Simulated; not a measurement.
## Geometry relaxation, with input and output: CdSe (part 1 of 2)

CdSe (4 atoms in the cell), computed with DFT, PBEsol, plane waves, PAW, no spin polarisation.

The structure derives from an entry of the Crystallography Open Database. The geometry comes from this level: PBE.

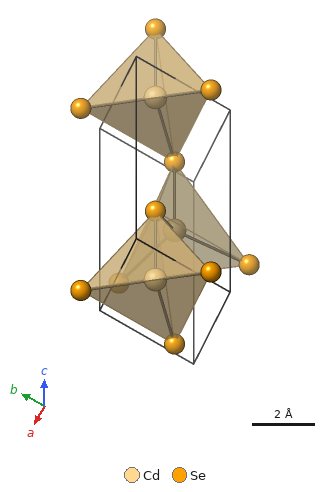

*The structure as given in the input (polyhedral view of the cell of the calculation, seen at an oblique angle; polyhedra are completed across the faces of the cell).*

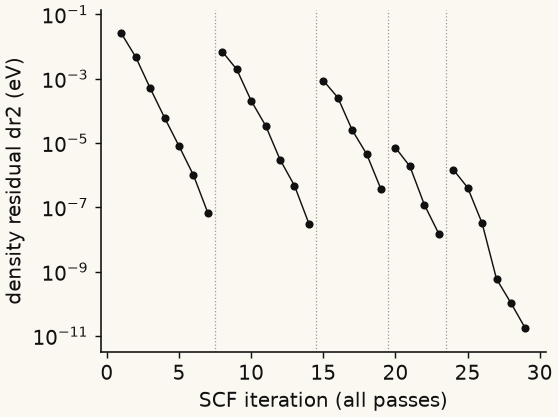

*Convergence of the self-consistent field: density residual dr2 against the SCF iteration. The dotted lines part the SCF passes of the relaxation: geometry steps, rejected trials and re-solves on a re-selected basis.*

The 5 passes take 4 to 7 iterations each, 29 in all.

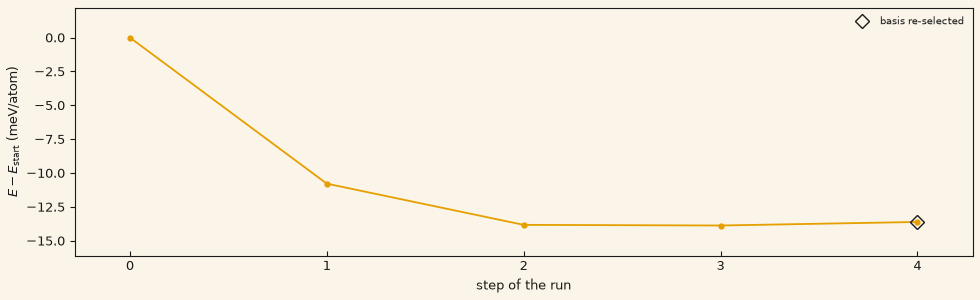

*Progress of the relaxation, step by step (the first geometry is step 0 here and step 1 in the log).*

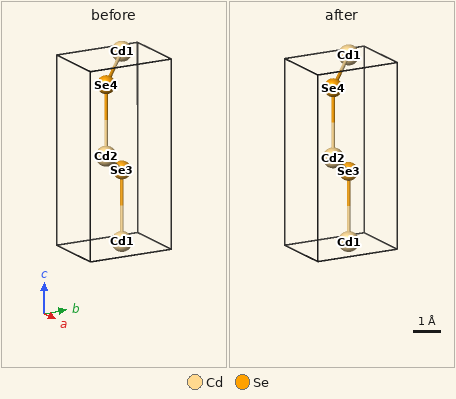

*Before (left) and after (right) the relaxation, at one scale (ball-and-stick view of the cell of the calculation, seen slightly off an axis).*

Over 3 geometry steps the energy falls by 13.9 meV per atom. Largest force component: 0.00093 eV/Å at the start, under 0.0001 eV/Å at the end. The pressure goes from −2.55 to 0.00 GPa. No atom moves by more than 0.005 Å relative to the cell. The volume changes by −5.4 %, with a = b 4.383 → 4.303 Å (−1.8 %), c 7.154 → 7.019 Å (−1.9 %). Among the contacts that change: Cd1–Se3 2.689 → 2.638 Å, Cd1–Se4 2.682 → 2.633 Å. The space group stays P6_3mc (No. 186). A last SCF at the same geometry on a re-selected plane-wave basis shifts the energy by +0.3 meV per atom. (Atoms are counted from 1 in the order of the input.)

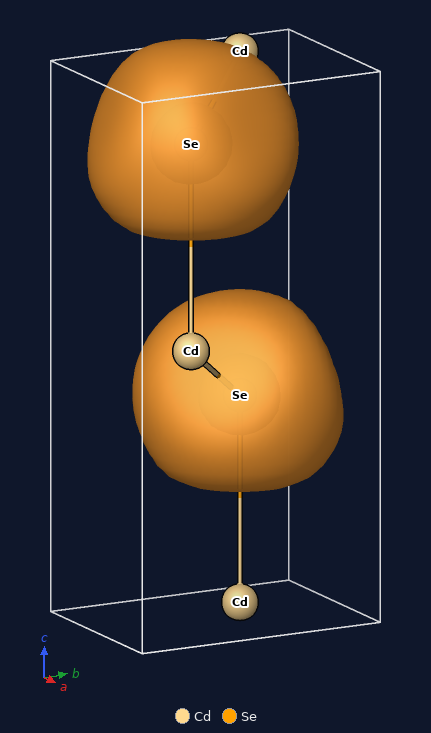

*Isosurface of the electron localisation function at 0.6 (orange), seen slightly off an axis. Only the valence region is drawn (cores and ρ < 0.01 e/Å³ removed). Sticks mark near contacts. The outline is the cell set on symmetry axes.*

Profiles from the grid: Cd–Se (2.63 Å): the ELF is about 0.40 at the midpoint. The fields are those of the smooth PAW valence density.

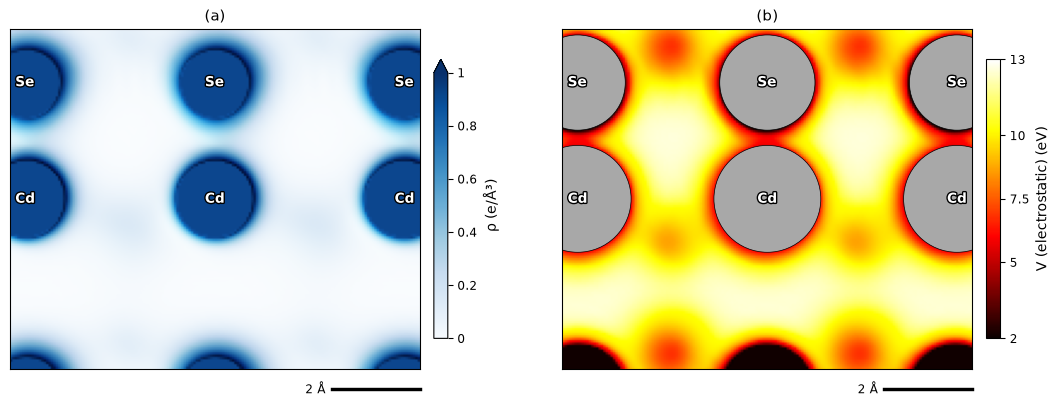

*(a) valence electron density; (b) electrostatic potential energy of an electron on the (100) plane of the conventional cell. Grey discs, where drawn, cover atomic cores.*

The plane passes through Cd and Se nuclei. Cd–Se (2.64 Å): ρ at the midpoint is about 0.39 e/Å³. Away from the nuclei the density in this plane falls to 0.02 e/Å³ at its lowest. Outside the cores the potential energy rises away from the atoms and is highest about 2.5 Å from the nearest atoms; outside the discs it spans about 9 eV, and its zero is arbitrary.

The input that produced these results follows, with the program's output.

## Input file
```yaml
crystal:
  lattice:
    - [4.3833795238, 0.0, 0.0]
    - [-2.1916897619, 3.7961180221, 0.0]
    - [0.0, 0.0, 7.1535456943]
  atoms:
    - { symbol: Cd, position: [0.3333333333, 0.6666666667, 0.0045810804] }
    - { symbol: Cd, position: [0.6666666667, 0.3333333333, 0.5045810804] }
    - { symbol: Se, position: [0.3333333333, 0.6666666667, 0.3804189196] }
    - { symbol: Se, position: [0.6666666667, 0.3333333333, 0.8804189196] }
kpoints:
  mp_grid: { grid: [6, 6, 4] }
hamiltonian:
  xc: pbesol
scf:
  occupations: { method: fermi_dirac, width: 0.02 }
relax:
  f_tol: 0.005
  cell: {}
output:
  write_density: true
  write_potential: true
  elf: true
  volumetric_format: npy
```

Command:
```bash
dft run input.yaml --threads 4 --pin off --max-ram 9216MiB --backend cpu --events-out ev --progress --plain --runs-dir out
```

## Log
```
Engine: dft, aarch64-unknown-linux-gnu
Pseudopotentials: kind: paw
Pseudopotential: Cd, paw, valence charge 20, recommended cutoff 420 eV (normal), Cd.paw
Pseudopotential: Se, paw, valence charge 16, recommended cutoff 420 eV (normal), Se.paw
Functional definition: PBEsol
  exchange = pbesol_x
  correlation = pbesol_c
Crystal: 4 atoms, lattice volume = 119.034 Å³
Basis set: ecut = 420 eV, 2333 PW (Γ), exchange–correlation on 60×60×96 points (8 copies of the dense FFT grid, shifted against one another)
Bands: 44, of which v1, the nominal top of the filled ones, is band 36 counted from 1 (35 counted from 0)
Symmetry: 12 space group operations
Space group: P63mc (ITA 186), of the structure as read, at distance tolerance 4.9e-5 Å
k-points: 21 of 144 (time reversal used)
Non-local potential: Cd, projectors of the file, l = 0: 3, l = 1: 2, l = 2: 2, l = 3: 1
Non-local potential: Se, projectors of the file, l = 0: 2, l = 1: 2, l = 2: 3, l = 3: 1
PAW form: soft (Blöchl's): semilocal exchange-correlation on the pseudo side does not see the compensation charge
PAW frozen core: Cd, regenerated for the run's functional, and the local potential with it (the file was generated under x = pbe(κ = 0.804, μ = 0.2195149727645171), c = pbe(β = 0.06672455060314922))
PAW frozen core: Se, regenerated for the run's functional, and the local potential with it (the file was generated under x = pbe(κ = 0.804, μ = 0.2195149727645171), c = pbe(β = 0.06672455060314922))
PAW one-centre angular grid: Cd, 590 points (default); XC on 64 Gauss nodes
PAW one-centre angular grid: Se, 590 points (default); XC on 64 Gauss nodes
Initial density: superposition of atomic densities (neutral atoms: chi_scale 0, normalization atom), corrected by the library's trained network
Initial wavefunctions: pseudopotential atomic-orbital guess
Functional: x = pbesol(κ = 0.804, μ = 0.12345679012345678), c = pbesol(β = 0.046)
SCF iter   1: F=—  HF=-27218.764162 eV  |F-HF|=—  |Δ(HF+E_count)|=         —  Δρ=4.18e-3  dr2=2.58e-2  ethr=1.77e-3  ⟨swp⟩=6.4  Hψ=3442  notcnv=0  defer=1
preconditioner: auto → Resta (q_TF=auto, 2.509 Å⁻¹)  ε∞=4.0  [insulator: Δε(μ)=0.376 eV  Ē_g=11.767 eV  σ=0.020 eV  W_gap=1.00  n_scr=34 (ndim 8)  ℏωp=20.4 eV  f_vac=0.219  D(μ)=0.00/eV (n_scr^D=0)  ε∞_Penn≈4.0]
SCF iter   2: F=—  HF=-27218.757483 eV  |F-HF|=—  |Δ(HF+E_count)|=   6.68e-3  Δρ=1.58e-3  dr2=4.70e-3  ethr=3.58e-5  ⟨swp⟩=2.5  Hψ=1708  notcnv=0  defer=65
SCF iter   3: F=—  HF=-27218.756674 eV  |F-HF|=—  |Δ(HF+E_count)|=   8.09e-4  Δρ=5.28e-4  dr2=5.08e-4  ethr=6.53e-6  ⟨swp⟩=2.0  Hψ=1198  notcnv=0  defer=65
SCF iter   4: F=—  HF=-27218.756826 eV  |F-HF|=—  |Δ(HF+E_count)|=   1.52e-4  Δρ=1.90e-4  dr2=6.09e-5  ethr=7.06e-7  ⟨swp⟩=2.0  Hψ=1263  notcnv=0  defer=65
SCF iter   5: F=—  HF=-27218.756928 eV  |F-HF|=—  |Δ(HF+E_count)|=   1.02e-4  Δρ=7.38e-5  dr2=8.02e-6  ethr=8.46e-8  ⟨swp⟩=2.1  Hψ=1257  notcnv=0  defer=65
SCF iter   6: F=—  HF=-27218.756935 eV  |F-HF|=—  |Δ(HF+E_count)|=   7.52e-6  Δρ=2.83e-5  dr2=1.00e-6  ethr=1.11e-8  ⟨swp⟩=2.0  Hψ=1471  notcnv=0  defer=65
SCF iter   7: F=-27218.756938 eV  HF=-27218.756938 eV  |F-HF|=1.81e-7  |Δ(HF+E_count)|=   2.19e-6  Δρ=5.72e-6  dr2=6.63e-8  ethr=1.39e-10  ⟨swp⟩=6.0  Hψ=5380  notcnv=0
SCF 1 converged in 7 iterations: F = -27218.756938 eV  dr2 = 6.63e-8
  greatest PAW one-centre occupation: 1.000 electrons in one spin orbital (limit 2), on the Cd atom at site 1 (counted from 0), in its partial waves of l = 0
relax step   1: F+E_penalty+E_count = -27218.75693781 eV  Δ(F+E_penalty+E_count) = +0.000e0 eV  max|allowed force component| = 9.283e-4 eV/Å  Δτ_max = 0.0000 Å  P = -2.550 GPa  Ω = 119.034 Å³  (7 SCF iters, dr2 threshold 1.00e-7 eV, accepted)
Crystal: 4 atoms, lattice volume = 109.631 Å³
Basis set: ecut = 420 eV, 2117 PW (Γ), exchange–correlation on 60×60×96 points (8 copies of the dense FFT grid, shifted against one another)
Initial density: handed on by an earlier stage of this run
Initial wavefunctions: those handed on with the density
iter 1 solved again at ethr=1.06e-5 eV; its pass at ethr=3.10e-3 eV (dr2=7.66e-3 eV) is discarded
SCF iter   1: F=—  HF=-27218.802346 eV  |F-HF|=—  |Δ(HF+E_count)|=         —  Δρ=2.16e-3  dr2=6.98e-3  ethr=1.06e-5  ⟨swp⟩=3.0  Hψ=4512  notcnv=0
preconditioner: auto → Resta (q_TF=auto, 2.544 Å⁻¹)  ε∞=4.0  [insulator: Δε(μ)=0.573 eV  Ē_g=12.193 eV  σ=0.020 eV  W_gap=1.00  n_scr=34 (ndim 8)  ℏωp=21.3 eV  f_vac=0.180  D(μ)=0.00/eV (n_scr^D=0)  ε∞_Penn≈4.0]
SCF iter   2: F=—  HF=-27218.800482 eV  |F-HF|=—  |Δ(HF+E_count)|=   1.86e-3  Δρ=1.28e-3  dr2=1.95e-3  ethr=9.70e-6  ⟨swp⟩=2.3  Hψ=1238  notcnv=0
SCF iter   3: F=—  HF=-27218.800024 eV  |F-HF|=—  |Δ(HF+E_count)|=   4.58e-4  Δρ=3.27e-4  dr2=2.06e-4  ethr=2.71e-6  ⟨swp⟩=3.0  Hψ=1694  notcnv=0
SCF iter   4: F=—  HF=-27218.800040 eV  |F-HF|=—  |Δ(HF+E_count)|=   1.61e-5  Δρ=1.21e-4  dr2=3.47e-5  ethr=2.86e-7  ⟨swp⟩=2.0  Hψ=1512  notcnv=0
SCF iter   5: F=—  HF=-27218.800067 eV  |F-HF|=—  |Δ(HF+E_count)|=   2.63e-5  Δρ=4.79e-5  dr2=3.05e-6  ethr=4.82e-8  ⟨swp⟩=2.0  Hψ=1302  notcnv=0
SCF iter   6: F=—  HF=-27218.800072 eV  |F-HF|=—  |Δ(HF+E_count)|=   5.33e-6  Δρ=1.97e-5  dr2=4.72e-7  ethr=4.24e-9  ⟨swp⟩=2.0  Hψ=1512  notcnv=0
SCF iter   7: F=-27218.800073 eV  HF=-27218.800073 eV  |F-HF|=9.03e-8  |Δ(HF+E_count)|=   9.08e-7  Δρ=4.67e-6  dr2=3.11e-8  ethr=5.56e-10  ⟨swp⟩=8.2  Hψ=6313  notcnv=0
SCF 2 converged in 7 iterations: F = -27218.800073 eV  dr2 = 3.11e-8
  Residual-converged pass: ⟨swp⟩=1.0  Hψ=1008  notcnv=0  max |occ|·‖R‖ = 7.1e-9 eV (tolerance 1.0e-8 eV)  dr2=3.11e-8  dr2_onsite=1.66e-9  max |Δocc| = 3.1e-17
relax step   2: F+E_penalty+E_count = -27218.80007303 eV  Δ(F+E_penalty+E_count) = -4.314e-2 eV  max|allowed force component| = 8.702e-4 eV/Å  Δτ_max = 0.0005 Å  P = +1.446 GPa  Ω = 109.631 Å³  energy of the carried Pulay correction = +1.450e-3 eV  (7 SCF iters, dr2 threshold 4.00e-7 eV, accepted)
Crystal: 4 atoms, lattice volume = 112.857 Å³
Basis set: ecut = 420 eV, 2213 PW (Γ), exchange–correlation on 60×60×96 points (8 copies of the dense FFT grid, shifted against one another)
iter 1 solved again at ethr=1.31e-6 eV; its pass at ethr=3.10e-3 eV (dr2=9.46e-4 eV) is discarded
SCF iter   1: F=—  HF=-27218.812491 eV  |F-HF|=—  |Δ(HF+E_count)|=         —  Δρ=7.65e-4  dr2=8.76e-4  ethr=1.31e-6  ⟨swp⟩=3.1  Hψ=4343  notcnv=0
preconditioner: auto → Resta (q_TF=auto, 2.531 Å⁻¹)  ε∞=4.0  [insulator: Δε(μ)=0.541 eV  Ē_g=12.027 eV  σ=0.020 eV  W_gap=1.00  n_scr=34 (ndim 8)  ℏωp=21.0 eV  f_vac=0.196  D(μ)=0.00/eV (n_scr^D=0)  ε∞_Penn≈4.0]
SCF iter   2: F=—  HF=-27218.812279 eV  |F-HF|=—  |Δ(HF+E_count)|=   2.13e-4  Δρ=4.59e-4  dr2=2.61e-4  ethr=1.22e-6  ⟨swp⟩=1.9  Hψ=1009  notcnv=0
SCF iter   3: F=—  HF=-27218.812234 eV  |F-HF|=—  |Δ(HF+E_count)|=   4.47e-5  Δρ=1.11e-4  dr2=2.53e-5  ethr=3.63e-7  ⟨swp⟩=3.0  Hψ=1555  notcnv=0
SCF iter   4: F=—  HF=-27218.812238 eV  |F-HF|=—  |Δ(HF+E_count)|=   4.45e-6  Δρ=4.48e-5  dr2=4.55e-6  ethr=3.52e-8  ⟨swp⟩=2.0  Hψ=1512  notcnv=0
SCF iter   5: F=-27218.812243 eV  HF=-27218.812242 eV  |F-HF|=7.05e-7  |Δ(HF+E_count)|=   4.14e-6  Δρ=1.54e-5  dr2=3.61e-7  ethr=5.56e-10  ⟨swp⟩=6.0  Hψ=5480  notcnv=0
SCF 3 converged in 5 iterations: F = -27218.812243 eV  dr2 = 3.61e-7
relax step   3: F+E_penalty+E_count = -27218.81224312 eV  Δ(F+E_penalty+E_count) = -1.217e-2 eV  max|allowed force component| = 9.278e-4 eV/Å  Δτ_max = 0.0005 Å  P = -0.145 GPa  Ω = 112.857 Å³  energy of the carried Pulay correction = +9.391e-4 eV  (5 SCF iters, dr2 threshold 4.00e-7 eV, accepted)
Crystal: 4 atoms, lattice volume = 112.547 Å³
Basis set: ecut = 420 eV, 2189 PW (Γ), exchange–correlation on 60×60×96 points (8 copies of the dense FFT grid, shifted against one another)
iter 1 solved again at ethr=4.84e-8 eV; its pass at ethr=3.10e-3 eV (dr2=3.49e-5 eV) is discarded
SCF iter   1: F=—  HF=-27218.812443 eV  |F-HF|=—  |Δ(HF+E_count)|=         —  Δρ=7.47e-5  dr2=7.16e-6  ethr=4.84e-8  ⟨swp⟩=2.0  Hψ=3932  notcnv=0
preconditioner: auto → Resta (q_TF=auto, 2.533 Å⁻¹)  ε∞=4.0  [insulator: Δε(μ)=0.538 eV  Ē_g=12.048 eV  σ=0.020 eV  W_gap=1.00  n_scr=34 (ndim 8)  ℏωp=21.0 eV  f_vac=0.194  D(μ)=0.00/eV (n_scr^D=0)  ε∞_Penn≈4.0]
SCF iter   2: F=—  HF=-27218.812436 eV  |F-HF|=—  |Δ(HF+E_count)|=   6.98e-6  Δρ=4.41e-5  dr2=1.88e-6  ethr=9.95e-9  ⟨swp⟩=2.1  Hψ=1037  notcnv=0
SCF iter   3: F=—  HF=-27218.812435 eV  |F-HF|=—  |Δ(HF+E_count)|=   6.29e-7  Δρ=8.88e-6  dr2=1.21e-7  ethr=2.62e-9  ⟨swp⟩=3.0  Hψ=1512  notcnv=0
SCF iter   4: F=-27218.812435 eV  HF=-27218.812435 eV  |F-HF|=2.23e-9  |Δ(HF+E_count)|=   1.93e-8  Δρ=3.02e-6  dr2=1.51e-8  ethr=7.63e-11  ⟨swp⟩=7.0  Hψ=4959  notcnv=0
SCF 4 converged in 4 iterations: F = -27218.812435 eV  dr2 = 1.51e-8
  greatest PAW one-centre occupation: 1.000 electrons in one spin orbital (limit 2), on the Cd atom at site 0 (counted from 0), in its partial waves of l = 0
relax step   4: F+E_penalty+E_count = -27218.81243544 eV  Δ(F+E_penalty+E_count) = -1.923e-4 eV  max|allowed force component| = 2.950e-5 eV/Å  Δτ_max = 0.0002 Å  P = -0.003 GPa  Ω = 112.547 Å³  energy of the carried Pulay correction = +9.876e-4 eV  (4 SCF iters, dr2 threshold 5.49e-8 eV, accepted)
Initial wavefunctions: pseudopotential atomic-orbital guess (no wavefunctions were taken with the density)
iter 1 solved again at ethr=1.07e-7 eV; its pass at ethr=3.10e-3 eV (dr2=7.71e-5 eV) is discarded
```

Run time: the PBEsol relaxation behind this (4 atoms in its input) took 13 s of wall time on 4 threads of Arm Neoverse V1, with a peak memory of 0.46 GiB. The host was shared, so the time is rough. The program was a development build.
